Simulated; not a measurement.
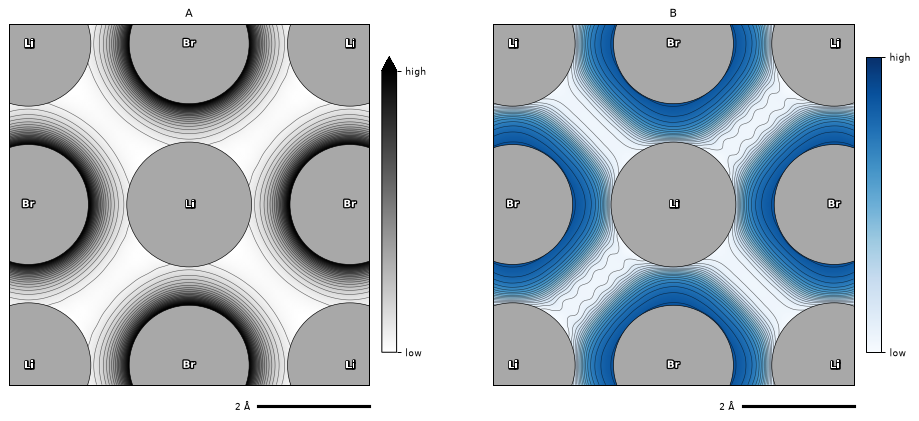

LiBr: 2 fields on the (001) plane of the conventional cell, with unlabelled colour scales. Grey discs cover the atomic cores.

Space group Fm-3m; computed pressure about −3 GPa in this cell.

All numbers below come from DFT PBE, scalar-relativistic, plane waves, PAW.

The panels show electron localisation function and valence pseudo-density in some order. Assign them.

Panel A: valence pseudo-density. Panel B: electron localisation function. From the grid: Li–Br (2.90 Å): ρ at the midpoint is about 0.15 e/Å³; the ELF is about 0.75 at the midpoint; a largely ionic contact.

The PBE single point behind this (2 atoms in its input) took 1.7 s (wall time) on one thread of Arm Neoverse V1. The host was shared with other jobs. The program was a development build.
